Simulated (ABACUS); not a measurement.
WS2: geometry relaxation (part 4 of 5)

The same run, continued: WS2 (P-6m2, 3 atoms in the cell); Kohn-Sham DFT of a periodic cell, PBE, PseudoDojo NC SR 0.4.1 PBE standard, no spin polarisation (ABACUS 3.10.1); cutoff 1360.57 eV, 9×9×2 k-mesh, fermi-dirac of 0.05 eV. The structure derives from a Materials Project entry. The settings are looser than a standard set-up, so the numbers are not reference values.

Geometry of the input (Å; fractional positions):
```
3.1835  0.0000  0.0000
-1.5918  2.7570  0.0000
0.0000  0.0000  16.9506
W  0.0000  0.0000  0.0000
S  0.3333  0.6667  0.0920
S  0.3333  0.6667  0.9080
```

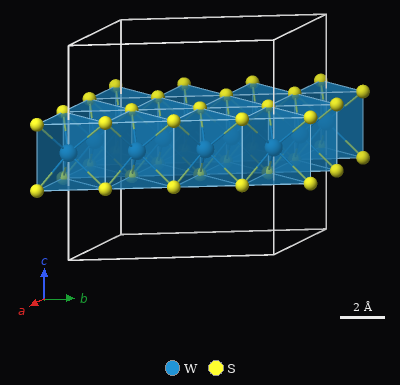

*The input geometry (polyhedral view of the 2 × 3 repeat of the cell, with the vacuum cut short, seen slightly off an axis; polyhedra are completed across the faces of the cell).*

Log, continued
```
------------------------------------------------------------------------------------------
 TOTAL-FORCE (eV/Angstrom)
------------------------------------------------------------------------------------------
                        W1         0.0000000000         0.0000000000         0.0000000000
                        S1         0.0000000000         0.0000000000         0.5524236882
                        S2         0.0000000000         0.0000000000        -0.5524236882
------------------------------------------------------------------------------------------

----------------------------------------------------------------
 TOTAL-STRESS (KBAR)
----------------------------------------------------------------
        12.4301839718         0.0000000000         0.0000000000
         0.0000000000        12.4301839718        -0.0000000000
         0.0000000000         0.0000000000        18.1072927371
----------------------------------------------------------------
 TOTAL-PRESSURE: 14.322554 KBAR

 Largest gradient in force is 0.552424 eV/A.
 Threshold is 0.005000 eV/A.

 Largest gradient in stress is 18.107293 kbar.
 Threshold is 1.000000 kbar.

 Relaxation is not converged yet!
DIRECT COORDINATES
    atom                   x                   y                   z     mag                  vx                  vy                  vz
taud_W1            0.0000000000        0.0000000000        0.0000000000  0.0000        0.0000000000        0.0000000000        0.0000000000
taud_S1            0.3333333333        0.6666666667        0.0947090819  0.0000        0.0000000000        0.0000000000        0.0000000000
taud_S2            0.3333333333        0.6666666667        0.9052909181  0.0000        0.0000000000        0.0000000000        0.0000000000

                          Volume (Bohr^3) = 1096.577375
                             Volume (A^3) = 162.495808

 Lattice vectors: (Cartesian coordinate: in unit of a_0)
            +1.027837           -0.000000           +0.000000
            -0.513918           +0.890133           +0.000000
            -0.000000           -0.000000           +5.504815
 Reciprocal vectors: (Cartesian coordinate: in unit of 2 pi/a_0)
            +0.972917           +0.561714           +0.000000
            +0.000000           +1.123428           +0.000000
            -0.000000           -0.000000           +0.181659

 -------------------------------------------
 STEP OF RELAXATION : 7
 -------------------------------------------

[... set-up of the moved cell ...]

 LCAO ALGORITHM --------------- ION=   7  ELEC=   1--------------------------------

 Density error is 0.004648199676
----------------------------------------------------------
     Energy           Rydberg                 eV
----------------------------------------------------------
 E_KohnSham     -195.7107648065      -2662.7815613066
 E_Harris       -195.6015397335      -2661.2954779488
 E_Fermi        -0.0323136623        -0.4396499309
----------------------------------------------------------

[... 11 further cycles ...]
 LCAO ALGORITHM --------------- ION=   7  ELEC=  13--------------------------------

 Density error is 0.000000042222
----------------------------------------------------------
     Energy           Rydberg                 eV
----------------------------------------------------------
 E_KohnSham     -195.7107440738      -2662.7812792231
 E_KS(sigma->0) -195.7107440708      -2662.7812791830
 E_Harris       -195.7107605722      -2662.7815036950
 E_band         -36.7919148039       -500.5796816632
 E_one_elec     -840.0307910992      -11429.2052543962
 E_Hartree      419.0972794986       5702.1110174789
 E_xc           -45.8565489665       -623.9103565600
 E_Ewald        271.0793164992       3688.2233143342
 E_entropy(-TS) -0.0000000059        -0.0000000800
 E_descf        0.0000000000         0.0000000000
 E_exx          0.0000000000         0.0000000000
 E_Fermi        -0.0304634323        -0.4144762603
----------------------------------------------------------

 charge density convergence is achieved
 final etot is -2662.78127922306 eV
 EFERMI = -0.41447626031 eV

 STATE ENERGY(eV) AND OCCUPATIONS    NSPIN == 1
[... levels at 24 further k points ...]

 correction force for each atom along direction 1 is -0.066516
 correction force for each atom along direction 2 is 0.025998
 correction force for each atom along direction 3 is 0.000000
------------------------------------------------------------------------------------------
 TOTAL-FORCE (eV/Angstrom)
------------------------------------------------------------------------------------------
                        W1         0.0000000000         0.0000000000         0.0000000000
                        S1         0.0000000000         0.0000000000        -0.0308236396
                        S2         0.0000000000         0.0000000000         0.0308236396
------------------------------------------------------------------------------------------

----------------------------------------------------------------
 TOTAL-STRESS (KBAR)
----------------------------------------------------------------
         1.8915440835         0.0000000000        -0.0000000000
         0.0000000000         1.8915440835        -0.0000000000
        -0.0000000000         0.0000000000        -1.0069525411
----------------------------------------------------------------
 TOTAL-PRESSURE: 0.925379 KBAR

 Largest gradient in force is 0.030824 eV/A.
 Threshold is 0.005000 eV/A.

 Largest gradient in stress is 1.891544 kbar.
 Threshold is 1.000000 kbar.

 Relaxation is not converged yet!
DIRECT COORDINATES
    atom                   x                   y                   z     mag                  vx                  vy                  vz
taud_W1            0.0000000000        0.0000000000        0.0000000000  0.0000        0.0000000000        0.0000000000        0.0000000000
taud_S1            0.3333333333        0.6666666667        0.0947053466  0.0000        0.0000000000        0.0000000000        0.0000000000
taud_S2            0.3333333333        0.6666666667        0.9052946534  0.0000        0.0000000000        0.0000000000        0.0000000000

                          Volume (Bohr^3) = 1096.440793
                             Volume (A^3) = 162.475568

 Lattice vectors: (Cartesian coordinate: in unit of a_0)
            +1.027810           -0.000000           +0.000000
            -0.513905           +0.890110           +0.000000
            -0.000000           -0.000000           +5.504409
 Reciprocal vectors: (Cartesian coordinate: in unit of 2 pi/a_0)
            +0.972942           +0.561728           +0.000000
            +0.000000           +1.123457           +0.000000
            -0.000000           -0.000000           +0.181673

 -------------------------------------------
 STEP OF RELAXATION : 8
 -------------------------------------------

[... set-up of the moved cell ...]

 LCAO ALGORITHM --------------- ION=   8  ELEC=   1--------------------------------

 Density error is 0.001773230174
----------------------------------------------------------
     Energy           Rydberg                 eV
----------------------------------------------------------
 E_KohnSham     -195.7107481323      -2662.7813344418
 E_Harris       -195.7554508775      -2663.3895464935
 E_Fermi        -0.0296820348        -0.4038448010
----------------------------------------------------------

[... 11 further cycles ...]
 LCAO ALGORITHM --------------- ION=   8  ELEC=  13--------------------------------

 Density error is 0.000000012028
----------------------------------------------------------
     Energy           Rydberg                 eV
----------------------------------------------------------
 E_KohnSham     -195.7107441482      -2662.7812802352
 E_KS(sigma->0) -195.7107441452      -2662.7812801949
 E_Harris       -195.7107495913      -2662.7813542923
 E_band         -36.7918325659       -500.5785627583
 E_one_elec     -840.0147986984      -11428.9876666213
 E_Hartree      419.0895742462       5702.0061821418
 E_xc           -45.8569254309       -623.9154786208
 E_Ewald        271.0714057409       3688.1156829457
 E_entropy(-TS) -0.0000000059        -0.0000000806
 E_descf        0.0000000000         0.0000000000
 E_exx          0.0000000000         0.0000000000
 E_Fermi        -0.0304196791        -0.4138809664
----------------------------------------------------------

 charge density convergence is achieved
 final etot is -2662.78128023524 eV
 EFERMI = -0.41388096644 eV

 STATE ENERGY(eV) AND OCCUPATIONS    NSPIN == 1
[... levels at 24 further k points ...]

 correction force for each atom along direction 1 is -0.066550
 correction force for each atom along direction 2 is 0.026008
 correction force for each atom along direction 3 is -0.000000
------------------------------------------------------------------------------------------
 TOTAL-FORCE (eV/Angstrom)
------------------------------------------------------------------------------------------
                        W1         0.0000000000         0.0000000000         0.0000000000
                        S1         0.0000000000         0.0000000000        -0.0270966048
                        S2         0.0000000000         0.0000000000         0.0270966048
------------------------------------------------------------------------------------------

----------------------------------------------------------------
 TOTAL-STRESS (KBAR)
----------------------------------------------------------------
         1.9578016901        -0.0000000000         0.0000000000
         0.0000000000         1.9578016901         0.0000000000
        -0.0000000000         0.0000000000        -0.8852739703
----------------------------------------------------------------
 TOTAL-PRESSURE: 1.010110 KBAR

 Largest gradient in force is 0.027097 eV/A.
 Threshold is 0.005000 eV/A.

 Largest gradient in stress is 1.957802 kbar.
 Threshold is 1.000000 kbar.

 Relaxation is not converged yet!
DIRECT COORDINATES
    atom                   x                   y                   z     mag                  vx                  vy                  vz
taud_W1            0.0000000000        0.0000000000        0.0000000000  0.0000        0.0000000000        0.0000000000        0.0000000000
taud_S1            0.3333333333        0.6666666667        0.0946211791  0.0000        0.0000000000        0.0000000000        0.0000000000
taud_S2            0.3333333333        0.6666666667        0.9053788209  0.0000        0.0000000000        0.0000000000        0.0000000000

                          Volume (Bohr^3) = 1099.735660
                             Volume (A^3) = 162.963817

 Lattice vectors: (Cartesian coordinate: in unit of a_0)
            +1.030196           -0.000000           -0.000000
            -0.515098           +0.892176           +0.000000
            -0.000000           +0.000000           +5.495407
 Reciprocal vectors: (Cartesian coordinate: in unit of 2 pi/a_0)
            +0.970689           +0.560427           -0.000000
            +0.000000           +1.120855           -0.000000
            +0.000000           -0.000000           +0.181970

 -------------------------------------------
 STEP OF RELAXATION : 9
 -------------------------------------------

[... set-up of the moved cell ...]

 LCAO ALGORITHM --------------- ION=   9  ELEC=   1--------------------------------

 Density error is 0.000942646999
----------------------------------------------------------
     Energy           Rydberg                 eV
----------------------------------------------------------
 E_KohnSham     -195.7107633765      -2662.7815418498
 E_Harris       -195.8674839959      -2664.9138352684
 E_Fermi        -0.0305959045        -0.4162786372
----------------------------------------------------------

[... 10 further cycles ...]
 LCAO ALGORITHM --------------- ION=   9  ELEC=  12--------------------------------

 Density error is 0.000000049977
----------------------------------------------------------
     Energy           Rydberg                 eV
----------------------------------------------------------
 E_KohnSham     -195.7107884845      -2662.7818834623
 E_KS(sigma->0) -195.7107884792      -2662.7818833897
 E_Harris       -195.7108127013      -2662.7822129481
 E_band         -36.8246240588       -501.0247139082
 E_one_elec     -835.3786332020      -11365.9093989990
 E_Hartree      416.7516278497       5670.1967895309
 E_xc           -45.8516567444       -623.8437944633
 E_Ewald        268.7678736228       3656.7745206143
 E_entropy(-TS) -0.0000000107        -0.0000001452
 E_descf        0.0000000000         0.0000000000
 E_exx          0.0000000000         0.0000000000
 E_Fermi        -0.0318347668        -0.4331342229
----------------------------------------------------------

 charge density convergence is achieved
 final etot is -2662.78188346232 eV
 EFERMI = -0.43313422289 eV

 STATE ENERGY(eV) AND OCCUPATIONS    NSPIN == 1
 1/24 kpoint (Cartesian) = 0.00000 0.00000 0.00000 (4273 pws)
       1     -75.100504       0.012346
       2     -39.478761       0.012346
       3     -39.371674       0.012346
       4     -39.371674       0.012346
       5     -15.905095       0.012346
       6     -14.224550       0.012346
       7      -7.028658       0.012346
       8      -4.062825       0.012346
       9      -4.062825       0.012346
      10      -2.812302       0.012346
      11      -2.688897       0.012346
      12      -2.688897       0.012346
      13      -1.066097       0.012346
      14       1.428153       0.000000
      15       1.428153       0.000000
      16       1.633229       0.000000
      17       1.633229       0.000000

 2/24 kpoint (Cartesian) = -0.10785 0.06227 0.00000 (4277 pws)
       1     -75.099158       0.074074
       2     -39.473118       0.074074
       3     -39.402277       0.074074
       4     -39.378776       0.074074
       5     -15.729017       0.074074
       6     -14.179852       0.074074
       7      -6.786902       0.074074
       8      -4.540099       0.074074
       9      -3.852279       0.074074
      10      -3.554891       0.074074
      11      -2.977453       0.074074
      12      -2.216864       0.074074
      13      -1.216527       0.074074
      14       1.154286       0.000000
      15       1.306819       0.000000
      16       1.548329       0.000000
      17       1.902553       0.000000

 3/24 kpoint (Cartesian) = -0.21571 0.12454 0.00000 (4259 pws)
       1     -75.095769       0.074074
       2     -39.478831       0.074074
       3     -39.458636       0.074074
       4     -39.396624       0.074074
       5     -15.247327       0.074074
       6     -14.048119       0.074074
       7      -6.240003       0.074074
       8      -5.397001       0.074074
       9      -4.412411       0.074074
      10      -3.567503       0.074074
      11      -3.297527       0.074074
      12      -2.314013       0.074074
      13      -1.795060       0.074074
      14       1.017411       0.000000
      15       1.062043       0.000000
      16       1.832283       0.000000
      17       2.429825       0.000000

 4/24 kpoint (Cartesian) = -0.32356 0.18681 0.00000 (4256 pws)
       1     -75.091983       0.074074
       2     -39.564185       0.074074
       3     -39.441849       0.074074
       4     -39.416671       0.074074
       5     -14.609429       0.074074
       6     -13.865586       0.074074
       7      -6.655051       0.074074
       8      -5.245333       0.074074
       9      -5.138320       0.074074
      10      -4.094430       0.074074
      11      -2.655510       0.074074
      12      -2.645414       0.074074
      13      -2.209657       0.074074
      14       0.939158       0.000000
      15       1.229891       0.000000
      16       2.498088       0.000000
      17       2.863252       0.000000

 5/24 kpoint (Cartesian) = -0.43142 0.24908 0.00000 (4243 pws)
       1     -75.089597       0.074074
       2     -39.618782       0.074074
       3     -39.430712       0.074074
       4     -39.429597       0.074074
       5     -14.107080       0.074074
       6     -13.725818       0.074074
       7      -7.161624       0.074074
       8      -5.786461       0.074074
       9      -5.060820       0.074074
      10      -4.386623       0.074074
      11      -2.814513       0.074074
      12      -2.269757       0.074074
      13      -1.555285       0.074074
      14       1.007010       0.000000
      15       1.464811       0.000000
      16       2.977341       0.000000
      17       3.083196       0.000000

 6/24 kpoint (Cartesian) = -0.10785 0.18681 0.00000 (4248 pws)
       1     -75.096791       0.074074
       2     -39.463062       0.074074
       3     -39.453172       0.074074
       4     -39.393919       0.074074
       5     -15.399747       0.074074
       6     -14.090576       0.074074
       7      -6.346724       0.074074
       8      -5.224751       0.074074
       9      -4.073193       0.074074
      10      -3.633993       0.074074
      11      -3.486075       0.074074
      12      -2.064120       0.074074
      13      -1.593580       0.074074
      14       0.921876       0.000000
      15       1.179751       0.000000
      16       1.542098       0.000000
      17       2.378900       0.000000

[... levels at 18 further k points ...]

 correction force for each atom along direction 1 is -0.066975
 correction force for each atom along direction 2 is 0.026076
 correction force for each atom along direction 3 is 0.000000
------------------------------------------------------------------------------------------
 TOTAL-FORCE (eV/Angstrom)
------------------------------------------------------------------------------------------
                        W1         0.0000000000         0.0000000000         0.0000000000
                        S1         0.0000000000         0.0000000000        -0.0026402341
                        S2         0.0000000000         0.0000000000         0.0026402341
------------------------------------------------------------------------------------------

----------------------------------------------------------------
 TOTAL-STRESS (KBAR)
----------------------------------------------------------------
         0.1969984022         0.0000000000         0.0000000000
         0.0000000000         0.1969984022         0.0000000000
         0.0000000000         0.0000000000        -0.0814503106
----------------------------------------------------------------
 TOTAL-PRESSURE: 0.104182 KBAR

 Largest gradient in force is 0.002640 eV/A.
 Threshold is 0.005000 eV/A.

 Largest gradient in stress is 0.196998 kbar.
 Threshold is 1.000000 kbar.

 Relaxation is converged!

 --------------------------------------------
 !FINAL_ETOT_IS -2662.7818834623221846 eV
 --------------------------------------------
```

File mulliken.txt
```
 8
CALCULATE THE MULLIkEN ANALYSIS FOR EACH ATOM
 Total charge:	26
Decomposed Mulliken populations
0                              Zeta of W              Spin 1
s                                      0              2.0013
s                                      1              0.6834
SUM OVER M+Zeta                                       2.6847

pz                                     0              1.9999
px                                     0              1.9997
py                                     0              1.9998
SUM OVER M                                            5.9994
SUM OVER M+Zeta                                       5.9994

dz^2                                   0              1.1146
dxz                                    0              0.8375
dyz                                    0              0.8911
dx^2-y^2                               0              0.9553
dxy                                    0              1.1150
SUM OVER M                                            4.9134
SUM OVER M+Zeta                                       4.9134

SUM OVER M+Zeta+L                                    13.5976

Total Charge on atom:                  W             13.5976


1                              Zeta of S              Spin 1
s                                      0              1.9610
SUM OVER M+Zeta                                       1.9610

pz                                     0              1.4595
px                                     0              1.4237
py                                     0              1.3571
SUM OVER M                                            4.2403
SUM OVER M+Zeta                                       4.2403
```

The PBE cell relaxation behind this (3 atoms in its input) took 27 s of wall time on 4 MPI ranks of Intel Xeon 6975P-C (Granite Rapids). Launch command: `OMP_NUM_THREADS=1 mpirun -np 4 abacus > log`. The host was shared with other jobs, which can slow a run.
